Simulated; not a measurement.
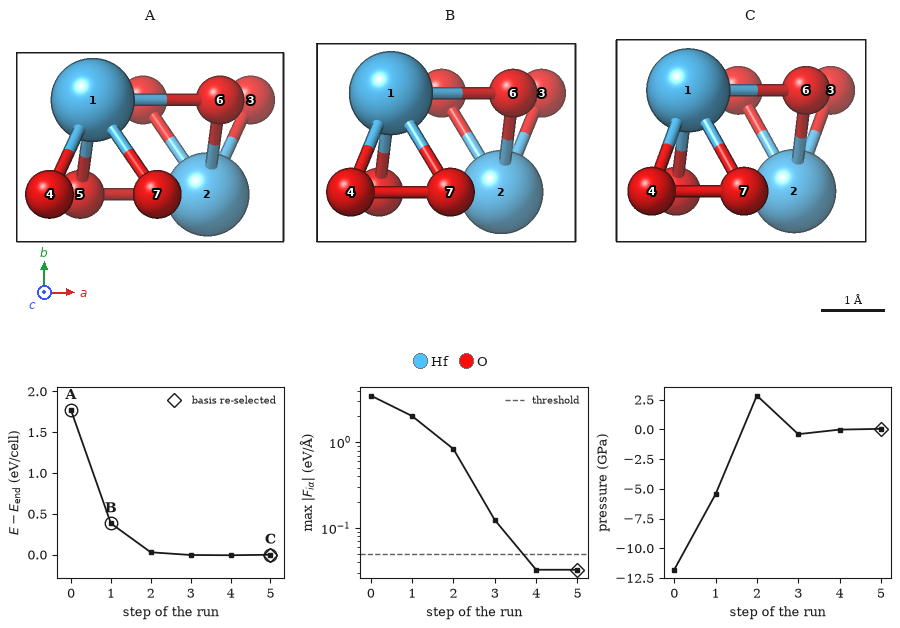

Frames of a relaxation of solid HfO3 (a generated structure, set up in P2_1/m) (coarse preliminary run), marked on the history of the run. The picture is a ball-and-stick view of the cell of the calculation, seen along the c axis.

Case: S → O on all its sites, cell and atoms relaxed.

Method: DFT r2SCAN, scalar-relativistic, plane waves, PAW. Settings: plane-wave cutoff 500 eV; k-point mesh 6 × 6 × 4; occupations gaussian; smearing width 0.1 eV; no spin polarisation; cell and atoms relaxed; force threshold 0.05 eV/Å; at most 60 steps.

Question: Describe the path.

Answer: The largest moves relative to the cell, 0.081 Å, are those of Hf atoms. By element the largest moves are Hf 0.081 Å, O 0.075 Å. The volume changes by −6.9 %, with a 4.309 → 4.026 Å (−6.6 %), b 3.024 → 3.230 Å (+6.8 %), c 7.731 → 7.215 Å (−6.7 %). Among the contacts that change: O–O 1.741 → 1.492 Å, Hf–Hf 3.024 → 3.230 Å, Hf–O 2.284 → 2.179 Å, Hf–O 2.177 → 2.126 Å. Bond angles that change, for instance: Hf–O–Hf 88.0° → 98.9°, Hf–O–Hf 88.5° → 94.8°, Hf–O–Hf 141.1° → 135.0°. The space group stays P2_1/m (No. 11). After 4 accepted moves (5 points after the start) the energy has fallen by 1.772 eV per cell of the calculation. The largest force component goes from 3.5 to 0.033 eV/Å. The pressure goes from −11.80 to 0.05 GPa. At 1 point the geometry stayed and the basis and grid were re-selected for the new cell (energy shift of 6.1 meV per cell of the calculation at most each time). Energy changes below include the shifts from bases selected anew. From step 0 to 1: O atoms move most (0.08 Å), volume −1.0 %, energy −1.388 eV per cell of the calculation. From step 1 to 5: O atoms move most (0.09 Å), volume −6.0 %, energy −0.384 eV per cell of the calculation.

```json
{"step": "0", "E − E(0), meV/atom": "0.00", "largest force component, eV/Å": "3.5003", "pressure, GPa": "-11.80", "volume, Å³/atom": "12.485", "note": ""}
{"step": "1", "E − E(0), meV/atom": "-173.47", "largest force component, eV/Å": "2.0207", "pressure, GPa": "-5.45", "volume, Å³/atom": "12.365", "note": ""}
{"step": "2", "E − E(0), meV/atom": "-217.68", "largest force component, eV/Å": "0.8344", "pressure, GPa": "2.85", "volume, Å³/atom": "11.744", "note": ""}
{"step": "3", "E − E(0), meV/atom": "-221.83", "largest force component, eV/Å": "0.1242", "pressure, GPa": "-0.40", "volume, Å³/atom": "11.716", "note": ""}
{"step": "4", "E − E(0), meV/atom": "-222.22", "largest force component, eV/Å": "0.0328", "pressure, GPa": "-0.02", "volume, Å³/atom": "11.627", "note": ""}
{"step": "5", "E − E(0), meV/atom": "-221.46", "largest force component, eV/Å": "0.0328", "pressure, GPa": "0.05", "volume, Å³/atom": "11.627", "note": "same geometry, new basis"}
```

Limits of the set-up: without a dispersion correction the spacing of layers or molecules that only dispersion holds together is unreliable.

The r2SCAN cell relaxation behind this (8 atoms in its input) needed 3.4 min of wall time on 2 threads of Intel Xeon at 2.5 GHz (Skylake/Cascade Lake), with a peak memory of 0.79 GiB. The command was `dft run input.yaml --threads 2 --pin off --max-ram 5120MiB --backend cpu --events-out ev --progress --plain --runs-dir out`. The host was shared, and the program was a development build.
